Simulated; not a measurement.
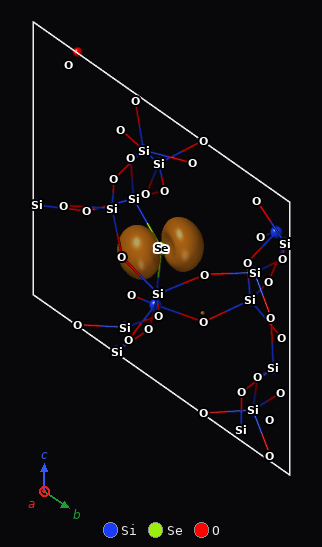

The picture shows: Se on an oxygen site in SiO2 (48-site supercell, relaxed). Density of the Kohn–Sham states between −2.19 and −2.10 eV from the Fermi level (set midway between the highest filled and lowest empty level), scaled to one electron: orange surface at 0.06 1/Å³, in the supercell (defect at the centre) seen along the a axis.

Host space group P4_12_12; k mesh 2×2×2, Gaussian smearing of 0.05 eV; spin-polarised. The whole host distorts in the relaxation (its database cell isn't a minimum at this level), so more than the defect changes. The Se atom has relaxed 1.2 Å away from where it was put; distances are from its end position. The defect started at one place with small seeded moments; other sites and spin states weren't tried.

Method: DFT PBE, scalar-relativistic, plane waves, PAW.

In a PAW calculation such maps are meaningful between the atoms, not at the nuclei.

**Describe this state.**

The summed density of these states is localised: over 95 % of it stands above the even share that like atoms far from the site hold, and about 80 % lies on the three atoms within 2.7 Å of the site, out of 48. The largest shares are on the Se atom at the site (80 %). Shares are sums over atomic cells sized by the Bader volumes. Projected on a minimal set of atomic orbitals, a measure other than the cells, its character is Se 4p (80 %) and O 2p (15 %). The window holds 2 spin-orbitals, filled. The perfect supercell's gap on this k mesh is 5.8 eV (semilocal functionals narrow gaps, and a coarse mesh can miss the band edges).

Run times: 27 s (state densities), 5.1 s (perfect supercell) and 2.6 min (neutral defect), on 4 threads of Intel(R) Xeon(R) Platinum 8488C (Sapphire Rapids), on a shared host.
